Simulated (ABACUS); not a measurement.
# KI: 7 runs along one coordinate

System: KI (2 atoms in the cell).
Method: Kohn-Sham DFT of a periodic cell, PBEsol, PseudoDojo NC SR 0.4.1 PBEsol standard, no spin polarisation (ABACUS 3.10.1).

The 7 runs differ only in the geometry, by an even scaling of the cell at fixed fractional positions. The structure derives from an entry of the Crystallography Open Database.

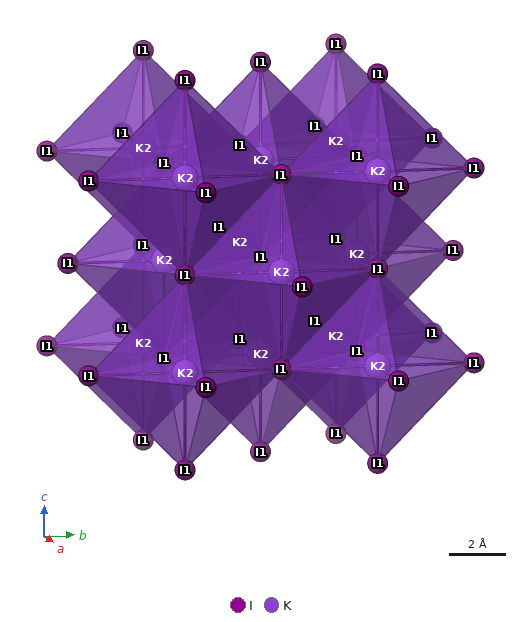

Figure 1. The structure of run 4 (polyhedral view of the cell 4 times as large as that of the calculation, set on its symmetry axes, seen slightly off an axis; polyhedra are completed across the faces of the cell; atoms are numbered from 1 in the order of the input). An atom can appear more than once, as a periodic image.

## Input file of run 4
```
INPUT_PARAMETERS
suffix              KI
calculation         scf
basis_type          pw
pseudo_dir          ./
symmetry            1
dft_functional      pbesol
ecutwfc             74
pseudo_rcut         7
nspin               1
nbands              12
ks_solver           dav
smearing_method     fd
smearing_sigma      0.00367493
scf_thr             1e-08
scf_nmax            100
mixing_type         broyden
mixing_beta         0.7
cal_force           1
cal_stress          1
kpar                4
```

## File STRU of run 4
```
ATOMIC_SPECIES
I 126.9045 I.upf
K 39.0983 K.upf

LATTICE_CONSTANT
1.8897261246

LATTICE_VECTORS
0.0000000000 3.5327750000 3.5327750000
3.5327750000 0.0000000000 3.5327750000
3.5327750000 3.5327750000 0.0000000000

ATOMIC_POSITIONS
Direct

I
0.0
1
0.5000000000 0.5000000000 0.5000000000 1 1 1

K
0.0
1
0.0000000000 0.0000000000 0.0000000000 1 1 1
```

## File KPT of run 4
```
K_POINTS
0
Gamma
7 7 7 0 0 0
```

Command:
```bash
OMP_NUM_THREADS=1 mpirun -np 4 abacus > log
```

Lattice vectors (Å) and fractional positions of run 4:
```
   0.000000    3.532775    3.532775
   3.532775    0.000000    3.532775
   3.532775    3.532775    0.000000
I   0.500000  0.500000  0.500000
K   0.000000  0.000000  0.000000
```

Run 2 differs from it as follows:
```diff
-0.0000000000 3.5327750000 3.5327750000
-3.5327750000 0.0000000000 3.5327750000
-3.5327750000 3.5327750000 0.0000000000
+0.0000000000 3.4850289444 3.4850289444
+3.4850289444 0.0000000000 3.4850289444
+3.4850289444 3.4850289444 0.0000000000
```

## Results, with one run withheld

```tsv
run	volume per atom (Å³)	free energy per atom, from the lowest run given (meV)	pressure (GPa)	gap on the mesh (eV)
1	41.445	2.22	0.49	3.95
2	42.327	?	?	?
3	43.209	0.00	−0.07	3.86
4	44.091	0.98	−0.29	3.81
5	44.973	3.14	−0.49	3.77
6	45.854	6.34	−0.67	3.74
7	46.736	10.46	−0.83	3.70
```

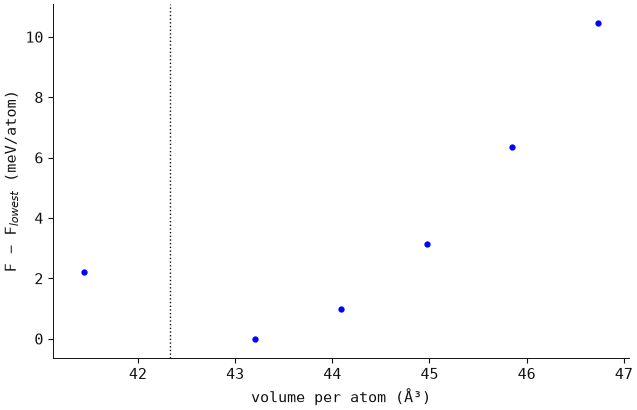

Figure 2. Free energy per atom of the runs given; the dotted line marks run 2.

Estimate the energy of run 2 from the others.

A cubic polynomial in V^(−2/3) (the Birch–Murnaghan form), fitted to the 6 runs given, misses them by under 0.01 meV per atom. With x = V^(−2/3) − 0.07984 Å⁻², it reads F = 1.449 − 1798.9 x + 5.3624e+05 x² + 3.5132e+06 x³ (meV per atom). At run 2 it gives 0.35 meV per atom, and the run itself gives 0.36. The slope of the fit gives a pressure −dF/dV of 0.20 GPa there, and the run prints 0.19 GPa. The fit has its minimum at 42.987 Å³ per atom, where V d²F/dV² gives 12.2 GPa: the bulk modulus at this level, since symmetry fixes the shape and the positions. The gap on the mesh goes, without turning, from 3.95 eV in run 1 to 3.70 eV in run 7; run 2 has 3.90 eV. These are gaps of this functional on this mesh, which can miss the band edges; they aren't the measured gap.

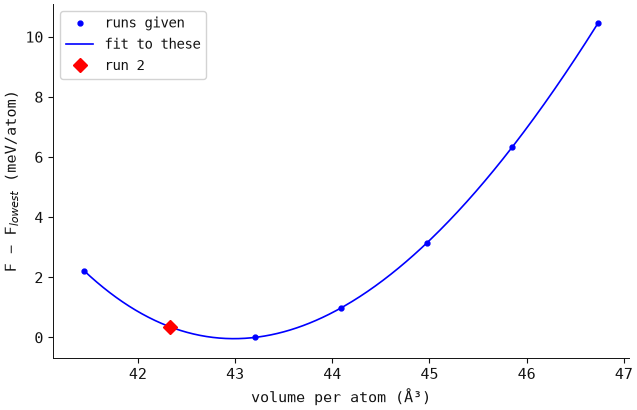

Figure 3. The fit and the withheld run.

## Some lines of the output (run 2)
```
[...]
                          Volume (Bohr^3) = 571.276
                             Volume (A^3) = 84.6542
 E_Fermi        0.2899947098         3.9455804427
 E_Fermi        0.2422888958         3.2965095457
 E_Fermi        0.2410610720         3.2798041459
 E_Fermi        0.2401351273         3.2672060218
 E_Fermi        0.2387158244         3.2478954144
 E_Fermi        0.2387896581         3.2488999738
 E_KS(sigma->0) -86.1122754213       -1171.6176134755
 E_Fermi        0.2388228483         3.2493515496
 final etot is -1171.6176135 eV
 EFERMI = 3.2493515496 eV
 TOTAL-PRESSURE: 1.947566 KBAR
 !FINAL_ETOT_IS -1171.6176134755351086 eV
```

Run times: 7 timed runs behind this (PBEsol equation of state; inputs of 2 atoms) took 5.2 to 5.7 s of wall time each (median 5.4 s), on 4 MPI ranks of AMD EPYC 9R45 (Zen 5). The hosts were shared with other jobs.
